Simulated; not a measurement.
The coordinates of a crystal:

```xyz
4
Lattice="3.4598 0.0000 0.0000 -1.7299 2.9963 0.0000 0.0000 0.0000 9.3076" Properties=species:S:1:pos:R:3 pbc="T T T"
Nb    0.0000    0.0000    0.0000
In    1.7299    0.9988    4.6538
Se    1.7299    0.9988    1.6663
Se    1.7299    0.9988    7.6412
```

Describe what this structure looks like.

This is NbInSe2. The lattice is primitive hexagonal and the space group P-6m2 (No. 187). Counting shared atoms by their share gives 1 Nb, 1 In, 2 Se, or 4 atoms. The coordination shell of Nb holds six Se in a trigonal prismatic arrangement at 2.60 Å. Each In atom has two Se in a linear arrangement at 2.99 Å around it. The Se atoms are each bonded to three Nb and one In (2.60 Å to Nb, 2.99 Å to In). Some metal-metal contacts may not be counted. The bonds build a three-dimensional framework.

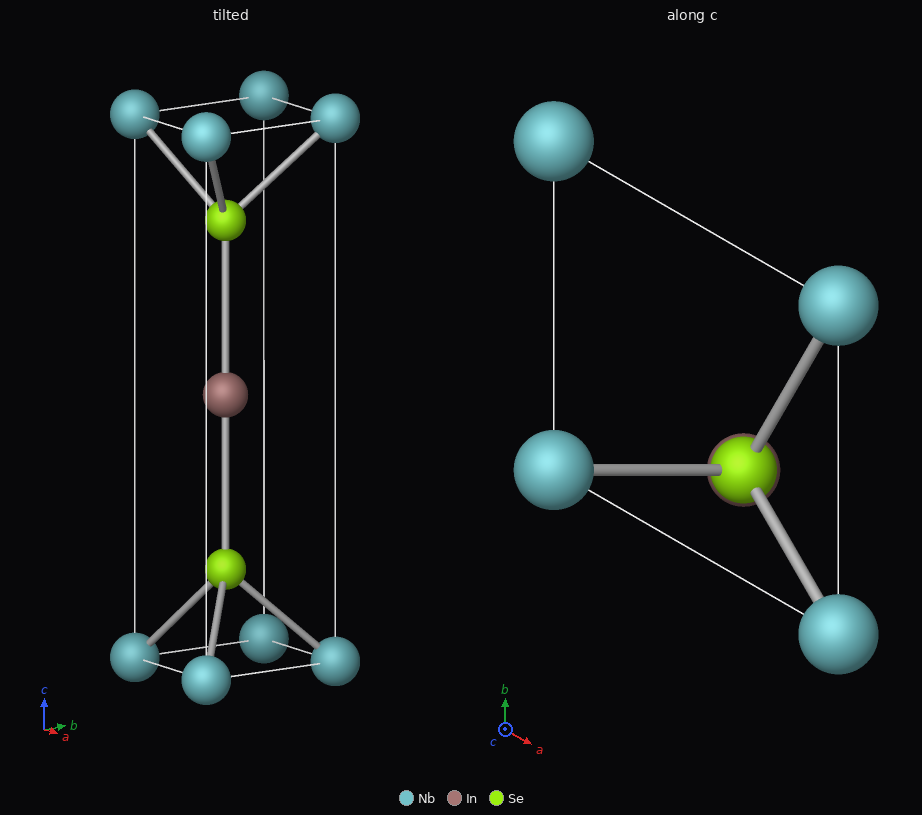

The figure gives a ball-and-stick picture of the atoms, viewed slightly off an axis and along the c axis. The outline marks the conventional unit cell.

It goes back to a structure listed in the Materials Project. Earlier steps of the study may have refined or changed the cell and positions. The program was used for an electronic-structure calculation on it.

The PBE single point behind this (4 atoms in its input) took 8 s on one thread (processor not recorded). Command: `dft run input.yaml --threads 1 --pin off --max-ram 1331MiB --backend cpu --events-out ev --progress --plain --runs-dir out`. The program was a development build.
